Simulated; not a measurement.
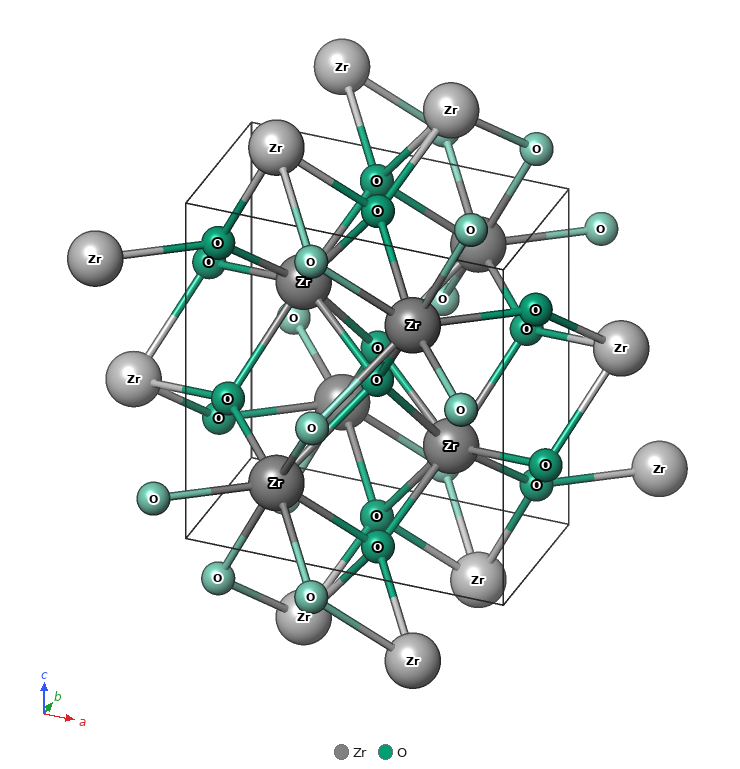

Structure drawing (ball-and-stick), viewed slightly off an axis. The conventional unit cell is drawn as a box. The first bonded neighbours in the surrounding cells are also shown, in fainter colours.

ZrO₂, space group P2_1/c (No. 14), a = 5.10 Å, b = 5.17 Å, c = 5.38 Å, α = 90.00°, β = 99.22°, γ = 90.00°.

Results below were computed with DFT, HSE06, plane waves, PAW; the settings were plane-wave cutoff 420 eV, k-points about 0.31 Å⁻¹ apart, no spin polarisation.

**Is the electronic structure metallic or gapped?**

An insulator at this level, with a gap of 5.28 eV, indirect; the smallest direct gap is 5.34 eV.

**What is the computed pressure?**

The computed pressure is 0.2 GPa (compressed: it would expand). The stress isn't hydrostatic: its largest component is 2.6 GPa in size.

It derives from a structure listed in the Materials Project. The cell was then strained or its atoms displaced on purpose. A calculation with the program used it as input.

Time and hardware: the HSE06 single point behind this (12 atoms in its input) took 91 s of wall time on one NVIDIA H100 GPU, with 2 threads of AMD EPYC 7R13 (Zen 3). The host was shared, so the time is rough. The program was a development build.
